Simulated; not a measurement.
## MoS₂: a failed or faulty run and its cure

System: MoS₂ (6 atoms in the cell).
Method of run 1: DFT, PBE, dispersion d3bj, plane waves, PAW.

The structure was made by swapping elements on the sites of another compound; it need not be a known phase. Text and figures count atoms from 1; the logs count them from 0 in places.

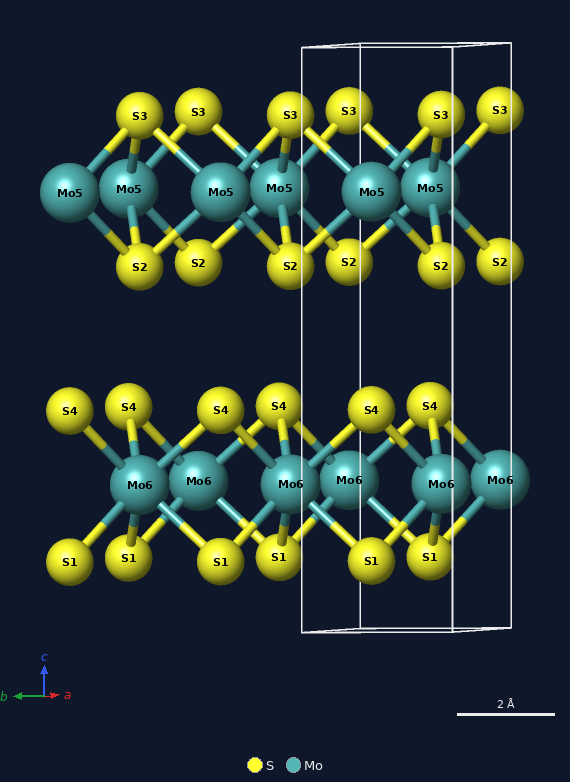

**Figure 1.** The starting structure (ball-and-stick view of the cell of the calculation, repeated 2 × 3 × 1, seen at an oblique angle; atoms are numbered from 1 in the order of the input). Near neighbours in the crystal (not all of them lie inside the picture): S has 3 Mo at 2.40 Å; Mo has 6 S at 2.40 Å.

## Input, run 1
```yaml
crystal:
  lattice:
    - [3.1483548508, 0.0, 0.0]
    - [-1.5741774254, 2.726555281, 0.0]
    - [0.0, 0.0, 12.1210437826]
  atoms:
    - { symbol: S, position: [0.3333333333, 0.6666666667, 0.1198229518] }
    - { symbol: S, position: [0.6666666667, 0.3333333333, 0.6218480163] }
    - { symbol: S, position: [0.6666666667, 0.3333333333, 0.8801770482] }
    - { symbol: S, position: [0.3333333333, 0.6666666667, 0.3781519837] }
    - { symbol: Mo, position: [0.3333333333, 0.6666666667, 0.751011501] }
    - { symbol: Mo, position: [0.6666666667, 0.3333333333, 0.248988499] }
basis:
  ecutwfc: 420
kpoints:
  mp_grid: { grid: [12, 12, 4] }
hamiltonian:
  xc: pbe
  dispersion: d3bj
scf:
  occupations: { method: gaussian, width: 0.02 }
  NELM: 60
  max_iter: 100
output:
  forces: true
  eigenvalues: true
  stress: true
relax:
  adjacent_minimum: "off"
  f_tol: 0.01
  max_steps: 60
  cell: { stress_tol: 0.1 }
```

Launched with:
```bash
dft run input.yaml --threads 1 --pin off --max-ram 2560MiB --backend cpu --events-out ev --progress --plain --runs-dir out
```

Hardware: 1 thread of Intel Xeon (Granite Rapids), 96 GiB of memory available, shared host.

## Output (run 1)
```
Error: YAML parse error: error: line 22 column 3: unknown field `NELM`, expected one of max_iter, algorithm, n_extra_bands, self_checks, convergence, lower_state_search, omitted_lower_state_checks, lower_solution_reach, mixing, occupations, eigensolver, initial_density, exx
  --> <input>:22:3
   |
20 | scf:
21 |   occupations: { method: gaussian, width: 0.02 }
22 |   NELM: 60
   |   ^ unknown field `NELM`, expected one of max_iter, algorithm, n_extra_bands, self_checks, convergence, lower_state_search, omitted_lower_state_checks, lower_solution_reach, mixing, occupations, eigensolver, initial_density, exx
23 |   max_iter: 100
24 | output:
   |
```

> What should be changed in this input?

This input holds a deliberate fault: a keyword of another program (`scf.NELM`). The program refused the input: “YAML parse error: error: line 22 column 3: unknown field `NELM`, expected one of max_iter, algorithm, n_extra_bands, self_checks, convergence, lower_state_search, omitted_lower_state_checks, lower_solution_reach, mixing, occupations, eigensolver, initial_density, exx --> <input>:22:3 | 20 | scf: 21 | occupations: { …”

A run of the same system that converges differs from this input as follows (lines with − go, lines with + come):
```diff
-  NELM: 60
-  max_iter: 100
```

## Output, shortened to warnings, some set-up lines, iterations and results (run 2)
```
Basis set: ecut = 420 eV, 2009 PW (Γ), exchange–correlation on 48×48×180 points (8 copies of the dense FFT grid, shifted against one another)
Symmetry: 12 space group operations
k-points: 69 of 576
Initial density: superposition of atomic densities (neutral atoms: chi_scale 0, normalization atom), corrected by the library's trained network
[...]
SCF iter   1: F=—  HF=-13528.084394 eV  |F-HF|=—  |Δ(HF+E_count)|=         —  Δρ=5.66e-3  dr2=8.92e-3  ethr=1.77e-3  ⟨swp⟩=7.1  Hψ=9844  notcnv=0
SCF iter   2: F=—  HF=-13528.092792 eV  |F-HF|=—  |Δ(HF+E_count)|=   8.40e-3  Δρ=3.23e-3  dr2=2.55e-3  ethr=1.72e-5  ⟨swp⟩=2.0  Hψ=4304  notcnv=0  defer=104
SCF iter   3: F=—  HF=-13528.097582 eV  |F-HF|=—  |Δ(HF+E_count)|=   4.79e-3  Δρ=9.13e-4  dr2=1.78e-3  ethr=4.90e-6  ⟨swp⟩=2.1  Hψ=3476  notcnv=0  defer=104
SCF iter   4: F=—  HF=-13528.097439 eV  |F-HF|=—  |Δ(HF+E_count)|=   1.43e-4  Δρ=1.24e-4  dr2=1.49e-5  ethr=3.43e-6  ⟨swp⟩=2.1  Hψ=2849  notcnv=0  defer=104
SCF iter   5: F=—  HF=-13528.097519 eV  |F-HF|=—  |Δ(HF+E_count)|=   8.04e-5  Δρ=4.78e-5  dr2=2.11e-6  ethr=2.87e-8  ⟨swp⟩=2.0  Hψ=3107  notcnv=0  defer=104
[... 29 lines ...]
SCF iter   5: F=-13528.098008 eV  HF=-13528.098008 eV  |F-HF|=1.82e-12  |Δ(HF+E_count)|=  5.46e-12  Δρ=1.46e-8  dr2=5.19e-13  ethr=1.00e-12  ⟨swp⟩=1.0  Hψ=2208  notcnv=0
SCF iter   6: F=-13528.098008 eV  HF=-13528.098008 eV  |F-HF|=0.00e0  |Δ(HF+E_count)|=  1.82e-12  Δρ=7.66e-9  dr2=1.35e-13  ethr=1.00e-12  ⟨swp⟩=1.0  Hψ=2208  notcnv=0
SCF iter   7: F=-13528.098008 eV  HF=-13528.098008 eV  |F-HF|=3.64e-12  |Δ(HF+E_count)|=    0.00e0  Δρ=3.02e-9  dr2=1.07e-14  ethr=1.00e-12  ⟨swp⟩=1.2  Hψ=4709  notcnv=0
SCF 4 converged in 7 iterations: F = -13528.098008 eV  dr2 = 1.07e-14
relax step   4: F+E_penalty+E_count = -13528.09800763 eV  Δ(F+E_penalty+E_count) = +2.392e-5 eV  max|allowed force component| = 2.816e-3 eV/Å  Δτ_max = 0.0000 Å  P = -0.017 …
basis re-selected at this cell: Δ(F+E_penalty+E_count) = +2.392e-5 eV, ΔP = -0.000 GPa vs the last step (what re-selecting the basis moved, of the pressure what is left beyond the Pulay correction that the steps carried, after the strain that the cell walked since its last selection, with what the …
SCF converged after 7 iterations
Free energy (F): -13528.098008 eV
Harris-Foulkes:  -13528.098008 eV  (|F-HF|=3.64e-12)
Internal energy: -13528.098008 eV  (E = F + TS)
E sigma→0 (E₀):  -13528.098008 eV
Fermi energy:    11.863271 eV
--- Per-component energies (eV) ---
  E_band       = -286.749654
  E_kinetic    = 1314.447309
  E_local      = -3759.734158  (includes V_loc(G=0)·N_el)
  E_nonlocal   = 398.551005
  E_hartree    = 1439.145309
  E_xc         = -758.054538
  E_vxc        = -811.460449  (∫ρ·V_xc dr)
  E_paw        = -8803.188818  (= ΣΔE_a)
  E_vpaw       = -306.844060  (= ΣTr[D̂ρ^β])
  E_aug_tail   = 0.000084  (compensation charges beyond the density's cutoff)
  E_ewald      = -3356.638498
  E_disp       = -2.625704  (pairwise vdW)
  E_smearing   = -0.000000  (= −TS)
  E_closure    = 0.000000  (closes the sum)
  Σ components = -13528.098008   (vs F -13528.098008, Δ=0.00e0)
--- Forces (eV/Å), atoms counted from 1 ---
  atom   1  S     -0.00000000    -0.00000000     0.00281571
  atom   2  S      0.00000000     0.00000000    -0.00235047
  atom   3  S      0.00000000     0.00000000    -0.00281571
  atom   4  S      0.00000000    -0.00000000     0.00235047
  atom   5  Mo     0.00000000     0.00000000    -0.00170147
  atom   6  Mo     0.00000000    -0.00000000     0.00170147
  max |Σ_I F_I| component: 1.16e-17 eV/Å
--- Stress (GPa, compression-positive) ---
       -0.027862       0.000000      -0.000000
        0.000000      -0.027862      -0.000000
       -0.000000      -0.000000       0.003833
  P = ⅓ Tr σ = -0.0173 GPa (-0.173 kbar)
--- Relaxed structure (3 steps of the walk, 2 accepted, 1 SCFs on fresh bases) ---
  F+E_penalty+E_count = -13528.09800763 eV   max|allowed force component| = 2.816e-3 eV/Å   (the final SCF, on the basis selected at the relaxed cell)
  cell:  # Å, volume = 103.8462 Å³
[...]
```

## The two runs side by side

```tsv
quantity	run 1	run 2
outcome	refused	converged
free energy per atom (eV)	–	−2254.6830
gap on the mesh (eV)	–	0.78
pressure (GPa)	–	−0.02
volume per atom (Å³)	–	17.31
largest force (eV/Å)	–	0.003
SCF iterations	–	31
irreducible k-points	–	69
```
